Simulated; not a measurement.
GaSe

```
Se Ga
1.0
     3.74200    0.00000    0.00000
    -1.87100    3.24067    0.00000
     0.00000    0.00000   15.91900
Se Ga
4 4
Cartesian
  1.8710 1.0802 6.3676
  0.0000 2.1605 14.3271
  1.8710 1.0802 1.5919
  0.0000 2.1605 9.5514
  1.8710 1.0802 13.1013
  0.0000 2.1605 5.1418
  1.8710 1.0802 10.7772
  0.0000 2.1605 2.8177
```

Space group P6₃/mmc; not relaxed (largest force 1.3 eV/Å); computed pressure about 4 GPa in this cell.

Computed with an electronic-structure code, Kohn-Sham DFT of a periodic cell, revPBE, built-in PAW.

### What can the converged valence pseudo-density and electron localisation function tell about the bonding?

Ga–Ga (2.32 Å): ρ is about 0.47 e/Å³ halfway; the ELF peaks at about 0.65 between the atoms.

### Does the calculation make it a metal, or give it a gap?

It is gapped, with a Kohn–Sham gap of 1.3 eV at the computed k-points, an upper bound to the gap of this method.

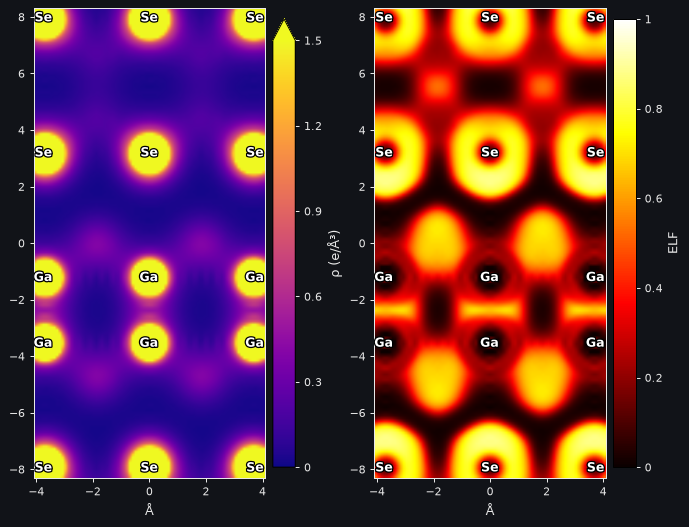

Computed valence pseudo-density and electron localisation function on the (010) plane of the conventional cell, in this order. 

Core electrons are frozen (PAW), and the valence fields are smoothed inside the atomic spheres.

Run time: the revPBE band structure behind this (8 atoms in its input) took 20 s on 4 threads of Arm Neoverse V2, with a peak memory of 1.1 GiB. The command was `dft run input.yaml --threads 4 --pin off --max-ram 11264MiB --backend cpu --events-out ev --progress --plain --runs-dir out`. The host was shared, so the time is rough. The program was a development build.
